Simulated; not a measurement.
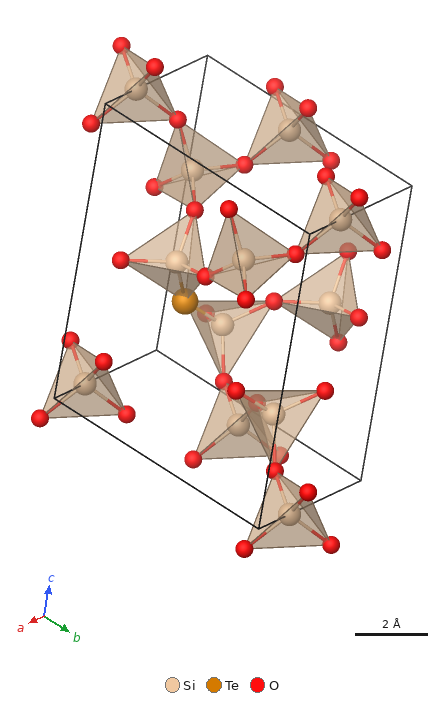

*The structure (polyhedral view of the reduced cell, seen slightly off an axis; polyhedra are completed across the faces of the cell).*

# Run report: Si8TeO15, field-gradient calculation (part 1 of 2)

Si8TeO15 (defect cell, 24 atoms in the cell), computed with DFT, PBE, plane-wave PAW, default files, scalar-relativistic, no spin polarisation.

The structure derives from a Materials Project entry. It belongs to a series of runs on one base structure; here: Te on a O site, charge +0, host positions. Figures and captions count atoms from 1; the log counts them from 0 in places.

**Log**
```
Te: output.efg is read without spin–orbit coupling, which moves field gradients at and beside such atoms by some per cent and up to a factor of two; PAW files take it under magnetization.noncollinear and magnetization.spin_orbit
Engine: dft, aarch64-unknown-linux-gnu
Pseudopotentials: kind: paw
Pseudopotential: Si, paw, valence charge 4, recommended cutoff 420 eV (normal), Si.paw
Pseudopotential: Te, paw, valence charge 16, recommended cutoff 420 eV (normal), Te.paw
Pseudopotential: O, paw, valence charge 6, recommended cutoff 420 eV (normal), O.paw
Functional definition: PBE
  parameter kappa = 0.804
  parameter beta = 0.06672455060314922
  exchange = pbe_x(kappa = kappa, mu = beta*pi^2/3)
  correlation = pbe_c(beta = beta)
Crystal: 24 atoms, lattice volume = 345.677 Å³
Basis set: ecut = 420 eV, 6715 PW (Γ), exchange–correlation on 120×120×96 points (8 copies of the dense FFT grid, shifted against one another)
Bands: 93, of which v1, the nominal top of the filled ones, is band 69 counted from 1 (68 counted from 0)
Symmetry: 1 space group operations
Space group: P1 (ITA 1), of the structure as read, at distance tolerance 7.0e-5 Å
k-points: 14 of 27 (time reversal used)
Non-local potential: Si, projectors of the file, l = 0: 2, l = 1: 2, l = 2: 2
Non-local potential: Te, projectors of the file, l = 0: 2, l = 1: 2, l = 2: 2, l = 3: 2
Non-local potential: O, projectors of the file, l = 0: 2, l = 1: 2, l = 2: 1
PAW form: soft (Blöchl's): semilocal exchange-correlation on the pseudo side does not see the compensation charge
PAW one-centre angular grid: Si, 110 points (default); XC on 64 Gauss nodes
PAW one-centre angular grid: Te, 590 points (default); XC on 64 Gauss nodes
PAW one-centre angular grid: O, 110 points (default); XC on 64 Gauss nodes
Initial density: superposition of atomic densities (neutral atoms: chi_scale 0, normalization atom), corrected by the library's trained network
Initial wavefunctions: pseudopotential atomic-orbital guess
Functional: x = pbe(κ = 0.804, μ = 0.2195149727645171), c = pbe(β = 0.06672455060314922)
SCF iter   1: F=—  HF=-20574.606514 eV  |F-HF|=—  |Δ(HF+E_count)|=         —  Δρ=1.25e-2  dr2=2.10e0  ethr=1.77e-3  ⟨swp⟩=7.0  Hψ=6733  notcnv=0  defer=86
preconditioner: auto → Resta (q_TF=auto, 2.341 Å⁻¹)  ε∞=2.9  [insulator: Δε(μ)=3.736 eV  Ē_g=16.464 eV  σ=0.010 eV  W_gap=1.00  n_scr=68 (ndim 8)  ℏωp=22.6 eV  f_vac=0.213  D(μ)=0.00/eV (n_scr^D=0)  ε∞_Penn≈2.9]
SCF iter   2: F=—  HF=-20573.932084 eV  |F-HF|=—  |Δ(HF+E_count)|=   6.74e-1  Δρ=6.23e-3  dr2=5.08e-1  ethr=1.52e-3  ⟨swp⟩=3.1  Hψ=1724  notcnv=0  defer=264
SCF iter   3: F=—  HF=-20573.731954 eV  |F-HF|=—  |Δ(HF+E_count)|=   2.00e-1  Δρ=3.56e-3  dr2=4.69e-2  ethr=3.68e-4  ⟨swp⟩=4.1  Hψ=2387  notcnv=0  defer=264
SCF iter   4: F=—  HF=-20573.720355 eV  |F-HF|=—  |Δ(HF+E_count)|=   1.16e-2  Δρ=1.38e-3  dr2=6.38e-3  ethr=3.40e-5  ⟨swp⟩=4.0  Hψ=2082  notcnv=0  defer=264
SCF iter   5: F=—  HF=-20573.720490 eV  |F-HF|=—  |Δ(HF+E_count)|=   1.35e-4  Δρ=4.29e-4  dr2=6.22e-4  ethr=4.63e-6  ⟨swp⟩=2.1  Hψ=1872  notcnv=0  defer=264
SCF iter   6: F=—  HF=-20573.720608 eV  |F-HF|=—  |Δ(HF+E_count)|=   1.19e-4  Δρ=1.74e-4  dr2=9.22e-5  ethr=4.51e-7  ⟨swp⟩=2.0  Hψ=2074  notcnv=0  defer=264
SCF iter   7: F=—  HF=-20573.720687 eV  |F-HF|=—  |Δ(HF+E_count)|=   7.87e-5  Δρ=7.96e-5  dr2=1.82e-5  ethr=6.68e-8  ⟨swp⟩=2.0  Hψ=2007  notcnv=0  defer=264
SCF iter   8: F=—  HF=-20573.720691 eV  |F-HF|=—  |Δ(HF+E_count)|=   3.88e-6  Δρ=1.44e-5  dr2=9.70e-7  ethr=1.32e-8  ⟨swp⟩=2.0  Hψ=1961  notcnv=0  defer=264
SCF iter   9: F=—  HF=-20573.720692 eV  |F-HF|=—  |Δ(HF+E_count)|=   1.42e-6  Δρ=6.50e-6  dr2=1.29e-7  ethr=7.03e-10  ⟨swp⟩=2.4  Hψ=1730  notcnv=0  defer=264
SCF iter  10: F=-20573.720692 eV  HF=-20573.720693 eV  |F-HF|=3.43e-8  |Δ(HF+E_count)|=   8.20e-8  Δρ=4.49e-6  dr2=5.37e-8  ethr=7.25e-11  ⟨swp⟩=18.6  Hψ=9314  notcnv=0
SCF 1 converged in 10 iterations: F = -20573.720692 eV  dr2 = 5.37e-8
  greatest PAW one-centre occupation: 1.011 electrons in one spin orbital (limit 2), on the Te atom at site 8 (counted from 0), in its partial waves of l = 2
```

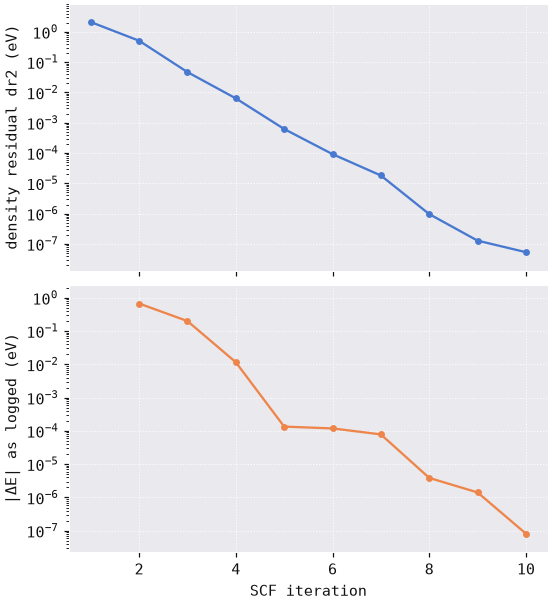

*Convergence of the self-consistent field: density residual dr2 and size of the energy change against the SCF iteration.*

The residual falls at every step.

```
SCF converged after 10 iterations
Free energy (F): -20573.720692 eV
Harris-Foulkes:  -20573.720693 eV  (|F-HF|=3.43e-8)
Internal energy: -20573.720692 eV  (E = F + TS)
E sigma→0 (E₀):  -20573.720692 eV
Fermi energy:    5.803087 eV
--- Per-component energies (eV) ---
  E_band       = -902.509957
  E_kinetic    = 3273.636921
  E_local      = -10358.063899  (includes V_loc(G=0)·N_el)
  E_nonlocal   = 626.806212
  E_hartree    = 4221.005469
  E_xc         = -1704.051628
  E_vxc        = -1930.856886  (∫ρ·V_xc dr)
  E_paw        = -11156.193353  (= ΣΔE_a)
  E_vpaw       = -956.083198  (= ΣTr[D̂ρ^β])
  E_aug_tail   = 0.038870  (compensation charges beyond the density's cutoff)
  E_ewald      = -5476.899285
  E_smearing   = -0.000000  (= −TS)
  E_closure    = 0.000000  (closes the sum)
  Σ components = -20573.720692   (vs F -20573.720692, Δ=0.00e0)
--- Forces (eV/Å), atoms counted from 1 ---
  atom   1  Si   -31.83439044    -9.92015094    39.79655082
  atom   2  Si     0.14459646     0.13383489    -0.01182246
  atom   3  Si    -0.14816018     0.03535078    -0.03931421
  atom   4  Si    -0.13039433    -0.13709767     0.11519863
  atom   5  Si    -0.13521890    -0.18233405     0.32370247
  atom   6  Si    49.24285110     6.45965406   -16.20358894
  atom   7  Si     0.02895022    -0.14373610     0.06026664
  atom   8  Si     0.11056907     0.23404897    -0.13530425
  atom   9  Te   -19.12829398     3.84360653   -26.17060947
  atom  10  O     -0.15602488     0.03770976    -0.31406174
  atom  11  O      0.14487282    -0.04123871    -0.24098290
  atom  12  O      0.16889656    -0.01275021    -0.23473142
  atom  13  O     -0.41261218     0.26852037     1.85745898
  atom  14  O      0.05553908    -0.19715858     0.28599296
  atom  15  O      0.04291814     0.24207149    -0.25663459
  atom  16  O      1.44206990    -0.50317914    -1.44941390
  atom  17  O      1.31512276     1.39006305    -0.56360555
  atom  18  O     -0.02271706     0.17142073     0.26359960
  atom  19  O     -2.19792392    -0.11975071     0.87011869
  atom  20  O      1.61518012    -0.10265482     0.69335006
  atom  21  O      0.18943219    -0.06924302     0.32410910
  atom  22  O      0.20032939     0.13076342     0.23000585
  atom  23  O     -0.53196668    -1.29823585     1.04422464
  atom  24  O     -0.00366051    -0.21954469    -0.24453257
  max |Σ_I F_I| component: 3.52e-5 eV/Å
--- Stress (GPa, compression-positive) ---
       61.847275      10.042093     -32.715676
       10.042094       9.095861      -8.049647
      -32.715678      -8.049647      36.706814
  P = ⅓ Tr σ = 35.8833 GPa (358.833 kbar)
--- PAW observables at the nuclei: V_zz in 10²¹ V/m², potentials from the cell's mean, atoms counted from 1 ---
  atom   1  Si V_zz =    -7.189275   η = 0.0495   by run symmetry: allowed
            electrostatic potential = -1356.553244 V   contact ρ = 12809.109362 e/Å³
  atom   2  Si V_zz =    -0.617080   η = 0.7050   by run symmetry: allowed
            electrostatic potential = -1354.919958 V   contact ρ = 12801.403105 e/Å³
  atom   3  Si V_zz =    +0.453201   η = 0.6078   by run symmetry: allowed
            electrostatic potential = -1354.907965 V   contact ρ = 12801.323399 e/Å³
  atom   4  Si V_zz =    -0.377445   η = 0.8882   by run symmetry: allowed
            electrostatic potential = -1354.860274 V   contact ρ = 12801.232896 e/Å³
  atom   5  Si V_zz =    +0.399513   η = 0.9620   by run symmetry: allowed
            electrostatic potential = -1354.850530 V   contact ρ = 12801.221631 e/Å³
  atom   6  Si V_zz =    -7.603183   η = 0.0831   by run symmetry: allowed
            electrostatic potential = -1356.591168 V   contact ρ = 12809.506093 e/Å³
  atom   7  Si V_zz =    -0.233010   η = 0.6214   by run symmetry: allowed
            electrostatic potential = -1354.886233 V   contact ρ = 12801.304582 e/Å³
  atom   8  Si V_zz =    +0.492866   η = 0.5516   by run symmetry: allowed
            electrostatic potential = -1354.859692 V   contact ρ = 12801.231193 e/Å³
  atom   9  Te V_zz =   -60.650663   η = 0.1551   by run symmetry: allowed
            electrostatic potential = -8643.697143 V   contact ρ = 1468761.926644 e/Å³
  atom  10  O  V_zz =    +9.271388   η = 0.1285   by run symmetry: allowed   C_q = -5.7346 MHz
            electrostatic potential = -619.180648 V   contact ρ = 2153.507575 e/Å³
  atom  11  O  V_zz =    +9.271059   η = 0.1655   by run symmetry: allowed   C_q = -5.7344 MHz
            electrostatic potential = -619.134034 V   contact ρ = 2153.489790 e/Å³
  atom  12  O  V_zz =    +9.269465   η = 0.1586   by run symmetry: allowed   C_q = -5.7334 MHz
            electrostatic potential = -619.139031 V   contact ρ = 2153.486666 e/Å³
  atom  13  O  V_zz =    +9.052063   η = 0.1809   by run symmetry: allowed   C_q = -5.5989 MHz
            electrostatic potential = -619.398850 V   contact ρ = 2153.852680 e/Å³
  atom  14  O  V_zz =    +9.286556   η = 0.1542   by run symmetry: allowed   C_q = -5.7439 MHz
            electrostatic potential = -619.171211 V   contact ρ = 2153.472997 e/Å³
  atom  15  O  V_zz =    +9.249091   η = 0.1244   by run symmetry: allowed   C_q = -5.7208 MHz
            electrostatic potential = -619.107578 V   contact ρ = 2153.493331 e/Å³
  atom  16  O  V_zz =    +8.936360   η = 0.2905   by run symmetry: allowed   C_q = -5.5273 MHz
            electrostatic potential = -619.443630 V   contact ρ = 2153.929106 e/Å³
  atom  17  O  V_zz =    +8.476560   η = 0.2786   by run symmetry: allowed   C_q = -5.2429 MHz
            electrostatic potential = -619.422554 V   contact ρ = 2154.189608 e/Å³
  atom  18  O  V_zz =    +9.164511   η = 0.1387   by run symmetry: allowed   C_q = -5.6684 MHz
            electrostatic potential = -619.067867 V   contact ρ = 2153.515779 e/Å³
  atom  19  O  V_zz =    +9.341602   η = 0.1348   by run symmetry: allowed   C_q = -5.7780 MHz
            electrostatic potential = -619.478358 V   contact ρ = 2153.788624 e/Å³
  atom  20  O  V_zz =    +8.231663   η = 0.1266   by run symmetry: allowed   C_q = -5.0915 MHz
            electrostatic potential = -619.393963 V   contact ρ = 2154.369387 e/Å³
  atom  21  O  V_zz =    +9.233611   η = 0.1561   by run symmetry: allowed   C_q = -5.7112 MHz
            electrostatic potential = -619.166269 V   contact ρ = 2153.511314 e/Å³
  atom  22  O  V_zz =    +9.200719   η = 0.1654   by run symmetry: allowed   C_q = -5.6908 MHz
            electrostatic potential = -619.155230 V   contact ρ = 2153.529102 e/Å³
  atom  23  O  V_zz =    +8.377237   η = 0.2171   by run symmetry: allowed   C_q = -5.1815 MHz
            electrostatic potential = -619.403361 V   contact ρ = 2154.237096 e/Å³
  atom  24  O  V_zz =    +9.228536   η = 0.1643   by run symmetry: allowed   C_q = -5.7080 MHz
            electrostatic potential = -619.116600 V   contact ρ = 2153.486099 e/Å³
--- Band table (eV; the first three rows and the last of 14) ---
```

Cost: the run behind this (24 atoms in its input) needed 1.7 min of wall time on one thread of Arm Neoverse V1. Launch command: `dft run input.yaml --threads 1 --pin off --max-ram 3072MiB --backend cpu --events-out ev --progress --plain --runs-dir out`. The machine was shared, so the time is rough. The program was a development build.
